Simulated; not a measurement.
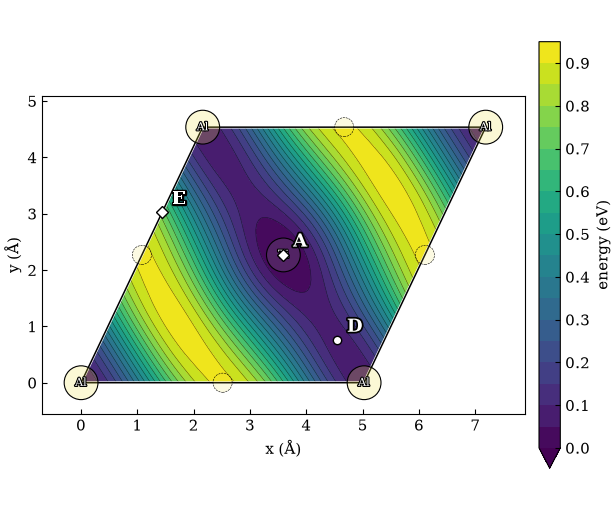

H on a TiAl₃(110) slab cut from the I4/mmm phase, its upper half relaxed before the scan (8 atoms of substrate and one adsorbate in a 1 × 1 cell). 
- H is moved over the surface cell at a fixed height above a rigid substrate; the origin of the map has the adsorbate above Al8; the height is held at 2.20 Å.
- Places are given modulo a cell vector. The map is drawn in real space over the plane of the surface.
- Grid: 6 × 6 points; 13 points were computed and 23 follow by symmetry.
- Energies: eV, counted from the lowest grid point.
- The runs have no spin polarisation, so an open-shell adsorbate far from the surface lies too high. With one adsorbate in each 1 × 1 cell, its nearest image is 5.0 Å away, so neighbouring adsorbates interact. At a fixed height the lowest place need not be the adsorption site.
- Level of theory: DFT PBE+D3(BJ), scalar-relativistic, plane waves, PAW. Settings: cutoff 420 eV, k-mesh 6×6×1, gaussian smearing 0.1 eV, no spin polarisation.

In the figure: filled contours, labelled circles for the atoms of the top layer and small ones for the second layer, the outline of one cell of the plane, lettered points. Between grid points the surface is interpolated.

Is A the lowest point of the computed grid?

Answer. Yes. A, at the top site over a surface Ti atom, (3/6, 3/6) of the cell vectors, has the lowest energy of the grid.

What kind of point is each of A, E: minimum, saddle, maximum or slope?

Answer. A: minimum; E: on a slope. (In these two coordinates alone; a stationary point may lie a little off the grid point.)

Rank the lettered points by energy, lowest first.

Answer. A (0.00 eV), D (0.08 eV), E (0.72 eV).

PAW datasets: the set soft_1.

The run behind this (9 atoms in its input) took 5.8 min (wall time) on one thread of Arm Neoverse V1. Launch command: `dft run input.yaml --threads 1 --pin off --max-ram 3072MiB --backend cpu --events-out ev --progress --plain --runs-dir out`. The host was shared, so the time is rough. The program was a development build.
